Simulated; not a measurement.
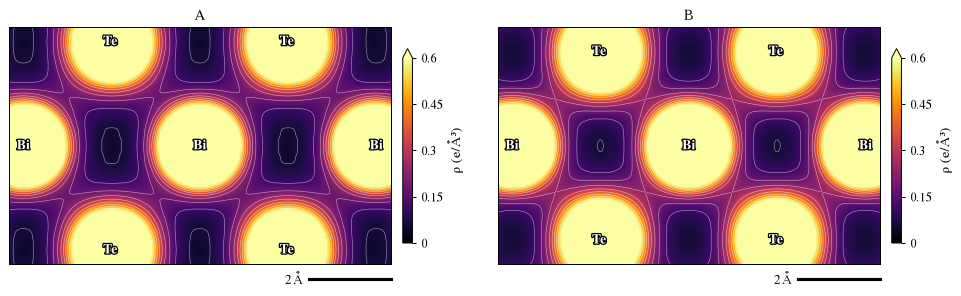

BiTe. The valence pseudo-density of two cells that differ in size and shape, on the (011) plane of each (indices in the axes of the calculation cell), at one length scale and on one colour scale: A has 35.3 Å³ an atom and B 31.2.

Space group R-3m; a structure from a database of computed crystals, not necessarily the ambient phase; computed without spin polarisation.

All numbers below come from DFT PBEsol, scalar-relativistic, plane waves, PAW.

The larger cell:

```yaml
crystal:
  lattice:
    - [2.54384, 1.46869, 3.15143]
    - [-2.54384, 1.46869, 3.15143]
    - [0.00000, -2.93738, 3.15143]
  atoms:
    - { symbol: Bi, position: [0.50000, 0.50000, 0.50000] }
    - { symbol: Te, position: [0.00000, 0.00000, 0.00000] }
```

The smaller cell: a = 4.316 Å, b = 4.316 Å, c = 4.316 Å, α = 64.46°, β = 64.46°, γ = 64.46°.

### What changes from the larger cell to the smaller?

From the larger cell to the smaller, Bi–Te goes from 3.33 to 3.15 Å, and the density at its midpoint from 0.18 to 0.24 e/Å³; the pressure goes from −5 to 2.4 GPa.

Run times: of two timed runs behind this (PBEsol single point; inputs of 2 atoms), the shorter took 30 s of wall time and the longer 34 s, on one thread of Intel Xeon at 2.5 GHz (Skylake/Cascade Lake). The hosts were shared, so the times are rough. The program was a development build.
